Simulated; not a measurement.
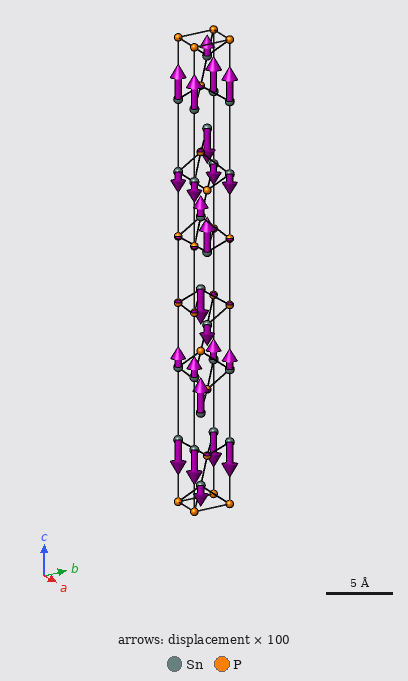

A relaxation of solid Sn4P3 (set up in R-3m). The starting structure is drawn; purple arrows show the displacements (the part carried along by the change of the cell is left out), 100 times their true length.

Style: ball-and-stick. Shown: the conventional cell (3 times the calculation's cell), slightly off an axis. Lengths and directions refer to the drawn axes.

Case: volume × 1.03, shape and atoms relaxed.

Level of theory: DFT PBE, scalar-relativistic, plane waves, PAW. Settings: plane-wave cutoff 420 eV; k-point mesh 12 × 12 × 12; occupations gaussian; smearing width 0.1 eV; no spin polarisation; cell relaxed at fixed volume; force threshold 0.01 eV/Å; at most 30 steps.

What happened in the run?

The largest moves relative to the cell, 0.028 Å, are those of Sn atoms. By element the largest moves are Sn 0.028 Å, P 0.003 Å. The drawn cell changes at constant volume: a = b 4.051 → 4.040 Å (−0.3 %), c 36.390 → 36.582 Å (+0.5 %). Some distances before and after: P–Sn 2.713 → 2.696 Å, P–Sn 3.003 → 3.017 Å, P–Sn 2.824 → 2.814 Å. The space group stays R-3m (No. 166). After 3 accepted moves (5 points after the start) the energy has fallen by 0.9 meV per atom. The largest force component goes from 0.16 to 0.0011 eV/Å. The pressure goes from −1.70 to −1.29 GPa. The line search rejected the trial step at point 1 of the run. The SCF was repeated once at an unchanged geometry on a basis and grid sized afresh for the cell, which shifted the energy by less than 0.05 meV per atom at most.

Timing: the PBE fixed-volume relaxation behind this (7 atoms in its input) took 4.8 min on 2 threads of Arm Neoverse V1, with a peak memory of 1.2 GiB. Command: `dft run input.yaml --threads 2 --pin off --max-ram 5120MiB --backend cpu --events-out ev --progress --plain --runs-dir out`. The host was shared, and the program was a development build.
